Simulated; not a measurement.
# Geometry relaxation, with input and output: Eu7GdCu8P8 (part 1 of 5)

- system: Eu7GdCu8P8 (defect cell, 24 atoms in the cell)
- method: DFT PBE, scalar-relativistic, plane waves, PAW, spin-polarised

The structure derives from a Materials Project entry. It belongs to a series of runs on one base structure; here: Gd_Eu, charge +0, atoms relaxed at the host's cell. Figures and captions count atoms from 1; the log counts them from 0 in places.

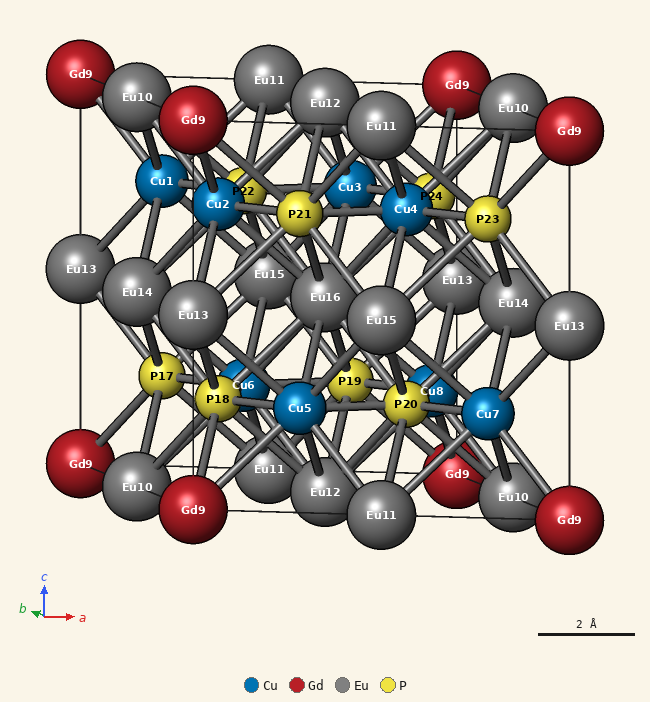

**Figure 1.** The input geometry (ball-and-stick view of the cell of the calculation, seen slightly off an axis; atoms are numbered from 1 in the order of the input). An atom can appear more than once, as a periodic image.

Key numbers

```json
{"quantity": "outcome", "value": "converged"}
{"quantity": "electrons treated", "value": "329"}
{"quantity": "free energy", "value": "−129766.8735 eV"}
{"quantity": "Fermi energy", "value": "12.814 eV"}
{"quantity": "gap on the k-point mesh", "value": "none (metallic)"}
{"quantity": "net moment of the cell", "value": "56.86 μB"}
{"quantity": "integrated absolute moment", "value": "58.07 μB"}
{"quantity": "final volume", "value": "467.71 Å³"}
{"quantity": "largest force (length of the vector) at the end", "value": "0.001 eV/Å"}
{"quantity": "hardware", "value": "8 threads of AMD EPYC (Zen 4), 24 GiB of memory available, shared host"}
{"quantity": "wall time", "value": "2 min (CPU time 15 min)"}
{"quantity": "peak memory", "value": "4 GiB"}
```

The electronic state found may not be the lowest one.

Input file
```yaml
crystal:
  lattice:
    - [-4.0508969322, -7.0163592912, 0.0]
    - [-4.0508969222, 7.016359297, 0.0]
    - [0.0, 0.0, -8.2278859973]
  atoms:
    - { symbol: Cu, position: [0.1666666667, 0.8333333333, 0.75] }
    - { symbol: Cu, position: [0.1666666667, 0.3333333333, 0.75] }
    - { symbol: Cu, position: [0.6666666667, 0.8333333333, 0.75] }
    - { symbol: Cu, position: [0.6666666667, 0.3333333333, 0.75] }
    - { symbol: Cu, position: [0.3333333333, 0.1666666667, 0.25] }
    - { symbol: Cu, position: [0.3333333333, 0.6666666667, 0.25] }
    - { symbol: Cu, position: [0.8333333333, 0.1666666667, 0.25] }
    - { symbol: Cu, position: [0.8333333333, 0.6666666667, 0.25] }
    - { symbol: Gd, position: [0.0, 0.0, 0.0], spin: 7.0 }
    - { symbol: Eu, position: [0.0, 0.5, 0.0], spin: 7.4 }
    - { symbol: Eu, position: [0.5, 0.0, 0.0], spin: 7.4 }
    - { symbol: Eu, position: [0.5, 0.5, 0.0], spin: 7.4 }
    - { symbol: Eu, position: [0.0, 0.0, 0.5], spin: 7.4 }
    - { symbol: Eu, position: [0.0, 0.5, 0.5], spin: 7.4 }
    - { symbol: Eu, position: [0.5, 0.0, 0.5], spin: 7.4 }
    - { symbol: Eu, position: [0.5, 0.5, 0.5], spin: 7.4 }
    - { symbol: P, position: [0.1666666667, 0.8333333333, 0.25] }
    - { symbol: P, position: [0.1666666667, 0.3333333333, 0.25] }
    - { symbol: P, position: [0.6666666667, 0.8333333333, 0.25] }
    - { symbol: P, position: [0.6666666667, 0.3333333333, 0.25] }
    - { symbol: P, position: [0.3333333333, 0.1666666667, 0.75] }
    - { symbol: P, position: [0.3333333333, 0.6666666667, 0.75] }
    - { symbol: P, position: [0.8333333333, 0.1666666667, 0.75] }
    - { symbol: P, position: [0.8333333333, 0.6666666667, 0.75] }
basis:
  ecutwfc: 420
  xc_grid: 2
kpoints:
  mp_grid: { grid: [3, 3, 3], shift: [0.0, 0.0, 0.0] }
hamiltonian:
  xc: pbe
scf:
  occupations: { method: gaussian, width: 0.05 }
  lower_state_search: "off"
output:
  forces: true
  stress: false
  eigenvalues: true
  populations: true
  hubbard: { sites: [{ species: Gd, l: f }] }
  write_density: true
  write_potential: true
  elf: true
  volumetric_format: npy
magnetization:
  spin_polarized: true
relax:
  adjacent_minimum: "off"
  f_tol: 0.03
  max_steps: 40
```

Launched with:
```bash
dft run input.yaml --threads 8 --pin off --max-ram 14336MiB --backend cpu --events-out ev --progress --plain --runs-dir out
```

What the program printed
```
Gd: projections on atomic orbitals take those of the free atom [Kr 4d10] 4f7 5s2 5p6 5d1 6s2, of charge +0.00 (hamiltonian.pseudopotentials.projection_atoms); the dataset's partial waves leave at most 2.5e-4 of an orbital's norm unspanned inside its sphere
Eu: projections on atomic orbitals take those of the free atom [Kr 4d10] 4f7 5s2 5p6 5d0 6s2, of charge +0.00 (hamiltonian.pseudopotentials.projection_atoms); the dataset's partial waves leave at most 1.0e-3 of an orbital's norm unspanned inside its sphere
Engine: dft, x86_64-unknown-linux-gnu
Pseudopotentials: kind: paw
Pseudopotential: Cu, paw, valence charge 19, recommended cutoff 420 eV (normal), Cu.paw
Pseudopotential: Gd, paw, valence charge 18, recommended cutoff 420 eV (normal), Gd.paw
Pseudopotential: Eu, paw, valence charge 17, recommended cutoff 420 eV (normal), Eu.paw
Pseudopotential: P, paw, valence charge 5, recommended cutoff 420 eV (normal), P.paw
Functional definition: PBE
  parameter kappa = 0.804
  parameter beta = 0.06672455060314922
  exchange = pbe_x(kappa = kappa, mu = beta*pi^2/3)
  correlation = pbe_c(beta = beta)
Crystal: 24 atoms, lattice volume = 467.715 Å³
Basis set: ecut = 420 eV, 9165 PW (Γ), exchange–correlation on 120×120×120 points (8 copies of the dense FFT grid, shifted against one another)
Bands: 233, of which v1, the nominal top of the filled ones, is band 165 counted from 1 (164 counted from 0)
Symmetry: 12 space group operations
Space group: P-3m1 (ITA 164), of the structure as read, at distance tolerance 7.8e-5 Å
Magnetic group: BNS 164.85 (UNI 1315), of the structure as read, at distance tolerance 7.8e-5 Å
k-points: 7 of 27
Non-local potential: Cu, projectors of the file, l = 0: 3, l = 1: 2, l = 2: 3, l = 3: 1
Non-local potential: Gd, projectors of the file, l = 0: 3, l = 1: 2, l = 2: 2, l = 3: 3
Non-local potential: Eu, projectors of the file, l = 0: 3, l = 1: 2, l = 2: 2, l = 3: 3
Non-local potential: P, projectors of the file, l = 0: 2, l = 1: 2, l = 2: 2
PAW form: soft (Blöchl's): semilocal exchange-correlation on the pseudo side does not see the compensation charge
PAW one-centre angular grid: Cu, 590 points (default); XC on 64 Gauss nodes
PAW one-centre angular grid: Gd, 590 points (default); XC on 64 Gauss nodes
PAW one-centre angular grid: Eu, 590 points (default); XC on 64 Gauss nodes
PAW one-centre angular grid: P, 110 points (default); XC on 64 Gauss nodes
Initial density: superposition of atomic densities (chi_scale 0.1, normalization cell, long waves kept (reshape's long-wave potential 0.12 eV rms))
Starting moments: Σ|m| = 58.8 μB on 8 of 24 sites
Initial wavefunctions: pseudopotential atomic-orbital guess
Functional: x = pbe(κ = 0.804, μ = 0.2195149727645171), c = pbe(β = 0.06672455060314922)
SCF iter   1: F=—  HF=-129818.317470 eV  |F-HF|=—  |Δ(HF+E_count)|=         —  Δρ=3.58e-1 (↑3.41e-1 ↓3.58e-1)  dr2=1.57e3  dr2_m=2.05e2  M=53.767 μB ∫|m|=56.394 μB  β_m=0.02  ethr=3.10e-3  ⟨swp⟩=6.4  Hψ=12444  notcnv=0  defer=47
Mixer restart at iter 1: flushing history
preconditioner: auto → Kerker (q_TF=auto, 2.573 Å⁻¹)  [metal: Δε(μ)=0.011 eV  Ē_g=8.786 eV  σ=0.050 eV  W_gap=0.12  n_scr=144 (ndim 8)  ℏωp=27.1 eV  f_vac=0.000  D(μ)=35.02/eV (n_scr^D=404)]
spin=Collinear: Kerker preconditioning applied to the charge; magnetization (m = ρ↑ − ρ↓) channel mixes plain (no charge-response kernel on spin).
SCF iter   2: F=—  HF=-129789.375904 eV  |F-HF|=—  |Δ(HF+E_count)|=    2.89e1  Δρ=3.19e-1 (↑2.95e-1 ↓3.19e-1)  dr2=1.08e3  dr2_m=1.95e2  M=52.990 μB ∫|m|=55.394 μB  β_m=0.02  ethr=3.10e-3  ⟨swp⟩=2.9  Hψ=6061  notcnv=0  defer=464
Mixer restart at iter 2: flushing history
SCF iter   3: F=—  HF=-129769.502573 eV  |F-HF|=—  |Δ(HF+E_count)|=    1.99e1  Δρ=2.85e-1 (↑2.63e-1 ↓2.85e-1)  dr2=7.86e2  dr2_m=1.80e2  M=51.615 μB ∫|m|=54.406 μB  β_m=0.03  ethr=3.10e-3  ⟨swp⟩=2.4  Hψ=5373  notcnv=0  defer=470
Mixer restart at iter 3: flushing history
SCF iter   4: F=—  HF=-129762.487489 eV  |F-HF|=—  |Δ(HF+E_count)|=    7.02e0  Δρ=2.35e-1 (↑2.35e-1 ↓2.00e-1)  dr2=1.13e2  dr2_m=1.75e2  M=58.708 μB ∫|m|=61.648 μB  β_m=0.08  ethr=3.10e-3  ⟨swp⟩=2.6  Hψ=5165  notcnv=0  defer=488
Mixer restart at iter 4: flushing history
SCF iter   5: F=—  HF=-129760.515933 eV  |F-HF|=—  |Δ(HF+E_count)|=    1.97e0  Δρ=2.15e-1 (↑2.15e-1 ↓1.83e-1)  dr2=8.70e1  dr2_m=1.50e2  M=58.213 μB ∫|m|=61.255 μB  β_m=0.12  ethr=3.10e-3  ⟨swp⟩=2.4  Hψ=4259  notcnv=0  defer=464
Mixer restart at iter 5: flushing history
SCF iter   6: F=—  HF=-129757.474339 eV  |F-HF|=—  |Δ(HF+E_count)|=    3.04e0  Δρ=1.87e-1 (↑1.87e-1 ↓1.60e-1)  dr2=6.03e1  dr2_m=1.16e2  M=57.877 μB ∫|m|=60.614 μB  β_m=0.20  ethr=3.10e-3  ⟨swp⟩=2.6  Hψ=3593  notcnv=0  defer=464
Mixer restart at iter 6: flushing history
SCF iter   7: F=—  HF=-129752.083085 eV  |F-HF|=—  |Δ(HF+E_count)|=    5.39e0  Δρ=1.48e-1 (↑1.48e-1 ↓1.29e-1)  dr2=3.68e1  dr2_m=7.51e1  M=57.591 μB ∫|m|=59.795 μB  β_m=0.37  ethr=3.10e-3  ⟨swp⟩=2.1  Hψ=5740  notcnv=0  defer=474
Mixer restart at iter 7: flushing history
SCF iter   8: F=—  HF=-129744.955841 eV  |F-HF|=—  |Δ(HF+E_count)|=    7.13e0  Δρ=2.29e-1 (↑9.79e-2 ↓2.29e-1)  dr2=5.68e2  dr2_m=5.60e1  M=44.303 μB ∫|m|=47.149 μB  β_m=0.01  ethr=3.10e-3  ⟨swp⟩=3.3  Hψ=5558  notcnv=0  defer=474
Mixer restart at iter 8: flushing history
SCF iter   9: F=—  HF=-129744.580543 eV  |F-HF|=—  |Δ(HF+E_count)|=   3.75e-1  Δρ=9.75e-2 (↑9.75e-2 ↓8.67e-2)  dr2=1.78e1  dr2_m=3.33e1  M=57.380 μB ∫|m|=59.205 μB  β_m=1.00  ethr=3.10e-3  ⟨swp⟩=1.9  Hψ=4151  notcnv=0  defer=467
SCF iter  10: F=—  HF=-129741.560242 eV  |F-HF|=—  |Δ(HF+E_count)|=    3.02e0  Δρ=2.66e-1 (↑1.49e-1 ↓2.66e-1)  dr2=7.00e2  dr2_m=9.81e1  M=43.008 μB ∫|m|=44.726 μB  β_m=0.30  ethr=3.10e-3  ⟨swp⟩=4.0  Hψ=7484  notcnv=0  defer=471
SCF iter  11: F=—  HF=-129764.623709 eV  |F-HF|=—  |Δ(HF+E_count)|=    2.31e1  Δρ=2.64e-1 (↑2.64e-1 ↓2.18e-1)  dr2=9.18e2  dr2_m=9.83e1  M=43.393 μB ∫|m|=45.212 μB  β_m=0.30  ethr=3.10e-3  ⟨swp⟩=3.1  Hψ=7361  notcnv=0  defer=469
SCF iter  12: F=—  HF=-129768.240897 eV  |F-HF|=—  |Δ(HF+E_count)|=    3.62e0  Δρ=1.85e-1 (↑1.53e-1 ↓1.85e-1)  dr2=6.30e2  dr2_m=2.74e1  M=43.431 μB ∫|m|=45.332 μB  β_m=0.30  ethr=3.10e-3  ⟨swp⟩=4.4  Hψ=6772  notcnv=0  defer=475
SCF iter  13: F=—  HF=-129768.099383 eV  |F-HF|=—  |Δ(HF+E_count)|=   1.42e-1  Δρ=2.22e-1 (↑2.22e-1 ↓1.64e-1)  dr2=8.19e2  dr2_m=3.55e1  M=42.232 μB ∫|m|=43.143 μB  β_m=0.30  ethr=3.10e-3  ⟨swp⟩=4.5  Hψ=6917  notcnv=0  defer=483
SCF iter  14: F=—  HF=-129768.909612 eV  |F-HF|=—  |Δ(HF+E_count)|=   8.10e-1  Δρ=2.46e-1 (↑2.46e-1 ↓1.59e-1)  dr2=7.34e2  dr2_m=5.81e1  M=42.056 μB ∫|m|=42.875 μB  β_m=0.30  ethr=3.10e-3  ⟨swp⟩=3.2  Hψ=5229  notcnv=0  defer=486
SCF iter  15: F=—  HF=-129765.998249 eV  |F-HF|=—  |Δ(HF+E_count)|=    2.91e0  Δρ=1.95e-1 (↑1.95e-1 ↓1.50e-1)  dr2=6.35e2  dr2_m=2.09e1  M=42.896 μB ∫|m|=43.936 μB  β_m=0.30  ethr=3.10e-3  ⟨swp⟩=3.4  Hψ=5890  notcnv=0  defer=481
Mixer restart at iter 15: flushing history
spin-set hold released at iteration 15 (site moments' squared step at or under half its running peak, from the soft ceiling on): the magnetisation degrees of freedom join the quasi-Newton model from the next iteration; the mixer history was flushed
SCF iter  16: F=—  HF=-129984.083237 eV  |F-HF|=—  |Δ(HF+E_count)|=    2.18e2  Δρ=5.31e-1 (↑3.48e-1 ↓5.31e-1)  dr2=3.55e3  dr2_m=2.28e2  M=15.714 μB ∫|m|=18.470 μB  β_m=0.12  ethr=3.10e-3  ⟨swp⟩=9.5  Hψ=13940  notcnv=0  defer=493  recentre
SCF iter  17: F=—  HF=-129791.502760 eV  |F-HF|=—  |Δ(HF+E_count)|=    1.93e2  Δρ=1.86e-1 (↑1.86e-1 ↓1.60e-1)  dr2=6.57e2  dr2_m=1.69e1  M=49.983 μB ∫|m|=50.692 μB  β_m=0.13  ethr=3.10e-3  ⟨swp⟩=9.6  Hψ=14244  notcnv=0  defer=533
SCF iter  18: F=—  HF=-129776.069874 eV  |F-HF|=—  |Δ(HF+E_count)|=    1.54e1  Δρ=1.87e-1 (↑1.87e-1 ↓1.55e-1)  dr2=6.08e2  dr2_m=2.23e1  M=51.554 μB ∫|m|=52.284 μB  β_m=0.21  ethr=3.10e-3  ⟨swp⟩=9.1  Hψ=11795  notcnv=0  defer=513
SCF iter  19: F=—  HF=-129776.070014 eV  |F-HF|=—  |Δ(HF+E_count)|=   1.40e-4  Δρ=2.61e-1 (↑1.79e-1 ↓2.61e-1)  dr2=9.65e2  dr2_m=4.60e1  M=46.373 μB ∫|m|=47.253 μB  β_m=0.19  ethr=3.10e-3  ⟨swp⟩=5.1  Hψ=6968  notcnv=0  defer=506
SCF iter  20: F=—  HF=-129759.544110 eV  |F-HF|=—  |Δ(HF+E_count)|=    1.65e1  Δρ=1.34e-1 (↑1.32e-1 ↓1.34e-1)  dr2=4.80e0  dr2_m=7.49e1  M=56.402 μB ∫|m|=57.444 μB  β_m=0.33  ethr=3.10e-3  ⟨swp⟩=8.9  Hψ=12051  notcnv=0  defer=530
SCF iter  21: F=—  HF=-129761.730779 eV  |F-HF|=—  |Δ(HF+E_count)|=    2.19e0  Δρ=1.60e-1 (↑1.60e-1 ↓1.23e-1)  dr2=8.63e1  dr2_m=7.11e1  M=55.745 μB ∫|m|=56.383 μB  β_m=0.15  ethr=1.46e-3  ⟨swp⟩=5.8  Hψ=5760  notcnv=0  defer=533
SCF iter  22: F=—  HF=-129763.169150 eV  |F-HF|=—  |Δ(HF+E_count)|=    1.44e0  Δρ=1.56e-1 (↑1.56e-1 ↓6.03e-2)  dr2=2.55e2  dr2_m=1.91e1  M=48.181 μB ∫|m|=49.453 μB  β_m=0.23  ethr=1.46e-3  ⟨swp⟩=7.5  Hψ=9524  notcnv=0  defer=498
SCF iter  23: F=—  HF=-129776.381330 eV  |F-HF|=—  |Δ(HF+E_count)|=    1.32e1  Δρ=2.05e-1 (↑2.05e-1 ↓1.28e-1)  dr2=6.22e2  dr2_m=2.02e1  M=51.801 μB ∫|m|=52.543 μB  β_m=0.05  ethr=1.46e-3  ⟨swp⟩=10.1  Hψ=12935  notcnv=0  defer=492  recentre
SCF iter  24: F=—  HF=-129763.328922 eV  |F-HF|=—  |Δ(HF+E_count)|=    1.31e1  Δρ=1.25e-1 (↑1.25e-1 ↓7.40e-2)  dr2=1.49e1  dr2_m=4.18e1  M=55.219 μB ∫|m|=56.507 μB  β_m=0.06  ethr=1.46e-3  ⟨swp⟩=9.0  Hψ=13102  notcnv=0  defer=521
SCF iter  25: F=—  HF=-129767.564905 eV  |F-HF|=—  |Δ(HF+E_count)|=    4.24e0  Δρ=1.08e-1 (↑9.30e-2 ↓1.08e-1)  dr2=1.67e2  dr2_m=1.48e1  M=56.232 μB ∫|m|=56.909 μB  β_m=0.15  ethr=1.46e-3  ⟨swp⟩=7.9  Hψ=10135  notcnv=0  defer=530
SCF iter  26: F=—  HF=-129766.582422 eV  |F-HF|=—  |Δ(HF+E_count)|=   9.82e-1  Δρ=9.71e-2 (↑9.71e-2 ↓9.20e-2)  dr2=1.58e1  dr2_m=3.50e1  M=57.220 μB ∫|m|=58.533 μB  β_m=0.41  ethr=1.46e-3  ⟨swp⟩=6.1  Hψ=7496  notcnv=0  defer=498
SCF iter  27: F=—  HF=-129772.570108 eV  |F-HF|=—  |Δ(HF+E_count)|=    5.99e0  Δρ=2.70e-1 (↑1.87e-1 ↓2.70e-1)  dr2=8.94e2  dr2_m=7.76e1  M=43.249 μB ∫|m|=44.699 μB  β_m=0.67  ethr=1.46e-3  ⟨swp⟩=5.9  Hψ=8537  notcnv=0  defer=512  recentre
SCF iter  28: F=—  HF=-129768.783576 eV  |F-HF|=—  |Δ(HF+E_count)|=    3.79e0  Δρ=8.16e-2 (↑8.16e-2 ↓5.41e-2)  dr2=4.62e1  dr2_m=1.15e1  M=55.430 μB ∫|m|=56.910 μB  β_m=0.22  ethr=1.46e-3  ⟨swp⟩=6.3  Hψ=7032  notcnv=0  defer=503
SCF iter  29: F=—  HF=-129770.452344 eV  |F-HF|=—  |Δ(HF+E_count)|=    1.67e0  Δρ=2.32e-1 (↑2.32e-1 ↓7.19e-2)  dr2=4.51e2  dr2_m=5.16e1  M=46.856 μB ∫|m|=47.817 μB  β_m=0.50  ethr=1.46e-3  ⟨swp⟩=6.6  Hψ=8803  notcnv=0  defer=529  recentre
SCF iter  30: F=—  HF=-129767.877527 eV  |F-HF|=—  |Δ(HF+E_count)|=    2.57e0  Δρ=7.31e-2 (↑7.31e-2 ↓6.12e-2)  dr2=3.38e1  dr2_m=1.30e1  M=56.612 μB ∫|m|=57.512 μB  β_m=0.44  ethr=1.46e-3  ⟨swp⟩=8.2  Hψ=11529  notcnv=0  defer=507
SCF iter  31: F=—  HF=-129768.461860 eV  |F-HF|=—  |Δ(HF+E_count)|=   5.84e-1  Δρ=6.54e-2 (↑6.54e-2 ↓3.82e-2)  dr2=1.41e1  dr2_m=9.49e0  M=57.264 μB ∫|m|=58.488 μB  β_m=0.37  ethr=1.46e-3  ⟨swp⟩=5.9  Hψ=8595  notcnv=0  defer=496
SCF iter  32: F=—  HF=-129768.165763 eV  |F-HF|=—  |Δ(HF+E_count)|=   2.96e-1  Δρ=8.07e-2 (↑8.07e-2 ↓2.60e-2)  dr2=2.88e1  dr2_m=9.94e0  M=56.292 μB ∫|m|=57.021 μB  β_m=0.28  ethr=1.46e-3  ⟨swp⟩=6.4  Hψ=9160  notcnv=0  defer=501
SCF iter  33: F=—  HF=-129767.643698 eV  |F-HF|=—  |Δ(HF+E_count)|=   5.22e-1  Δρ=4.00e-2 (↑4.00e-2 ↓2.16e-2)  dr2=7.49e0  dr2_m=3.01e0  M=56.961 μB ∫|m|=58.138 μB  β_m=0.33  ethr=1.46e-3  ⟨swp⟩=4.9  Hψ=6089  notcnv=0  defer=508
SCF iter  34: F=—  HF=-129769.639607 eV  |F-HF|=—  |Δ(HF+E_count)|=    2.00e0  Δρ=2.22e-1 (↑2.22e-1 ↓1.24e-2)  dr2=3.17e2  dr2_m=4.78e1  M=53.482 μB ∫|m|=54.149 μB  β_m=0.63  ethr=1.46e-3  ⟨swp⟩=6.1  Hψ=8792  notcnv=0  defer=502  recentre
```
